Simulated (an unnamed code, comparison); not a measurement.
System: Al₂O₃ (corundum), space group R-3c (No. 167).

Computed with the unnamed code: density functional and related methods for the ideal system with static nuclei, beside a published experiment.

The measurement: HR-TEM/SAED; single-crystal substrate near the AlN interface.

Settings: LDA: 420 eV, k mesh 6×6×6, own relaxed cell; PBE: 420 eV, k mesh 6×6×6, own relaxed cell; PBE+D3(BJ): 420 eV, k mesh 6×6×6, own relaxed cell; PBEsol: 420 eV, k mesh 6×6×6, own relaxed cell; r2SCAN: 500 eV, k mesh 6×6×6, own relaxed cell.

Describe the result: the spacing of the (0 0 6) planes, indexed in the standard conventional cell by several levels of theory beside the measured value. The cases: LDA; PBE; PBE+D3(BJ); PBEsol; r2SCAN.

The measured value is 2.16 Å. Nearest: r2SCAN. From nearest to farthest: r2SCAN 2.166 (+0.3 %); PBEsol 2.169 (+0.4 %); LDA 2.149 (−0.5 %); PBE+D3(BJ) 2.173 (+0.6 %); PBE 2.187 (+1.3 %) (values in Å). The measurement lies within the span of the levels.

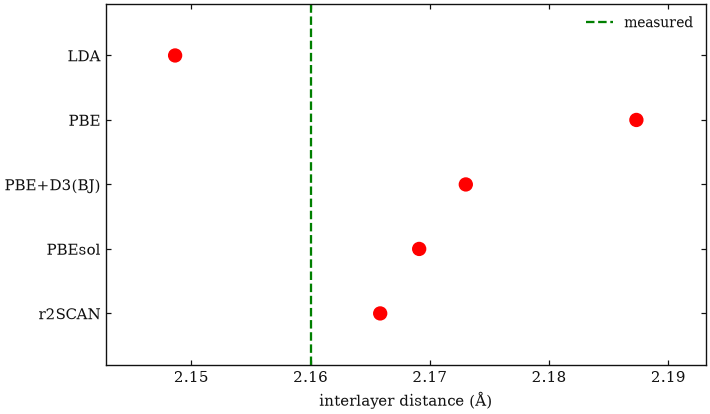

Note: about the measurement: local HR-TEM/SAED spacing of limited precision, taken in the substrate near the AlN interface; about the measurement and the calculation: same spacing of the same planes, c/6, in the same hexagonal setting; the measured value is local and of limited precision; runs made as convergence tests (coarser mesh, lower cutoff, thinner slab) are left out here.

Notes kept with the whole set of runs made for this paper; some concern runs or levels that aren't shown here:
- Warning in the output of PBE, cutoff lowered to 240 eV probe on 6×6×6, PBE, cutoff lowered to 240 eV prerelax on 6×6×6, PBE, cutoff lowered to 240 eV relax on 6×6×6, PBE, cutoff lowered to 240 eV tight on 6×6×6: Warning: basis.ecutwfc = 240 eV is below the records' recommended 420 eV, and the density's cutoff is lower with it unless basis.ecutrho_ratio is high enough to keep the records' density cutoff: compare with a run at a higher cutoff
- The levels marked 'coarse k mesh' or 'cutoff lowered' are unconverged on purpose, to show what the saving costs.
- The runs used are flagged as follows: the cutoff lies below the one recommended for the datasets (PBE, cutoff lowered to 240 eV probe on 6×6×6, PBE, cutoff lowered to 240 eV prerelax on 6×6×6, PBE, cutoff lowered to 240 eV relax on 6×6×6, PBE, cutoff lowered to 240 eV tight on 6×6×6).
- Finished on this crystal but giving none of the quantities compared: G0W0 on PBE, dielectric-dependent PBE0, r2SCANh.

Wall times with 10 atoms in the input, where recorded: PBEsol single point, 2.8 s on 2 threads; PBE single point (2 runs), 2.2 to 4.8 s each on one thread; r2SCAN cell relaxation, 9.4 s on 4 threads; PBE+D3(BJ) cell relaxation, 12 s on 4 threads; PBE cell relaxation (6 runs), 4.2 to 44 s each on 1 to 2 threads; PBEsol cell relaxation (2 runs), 6.8 to 22 s each on 2 threads; LDA cell relaxation, 15 s on 4 threads. They ran on Arm Neoverse V1 or Arm Neoverse V2. Launch command of the longest: `dft run input.yaml --threads 1 --pin off --max-ram 2560MiB --backend cpu --events-out ev --progress --plain --runs-dir out`. This isn't a like-for-like benchmark. The hosts were shared, so the times are rough. The unnamed code was a development build.
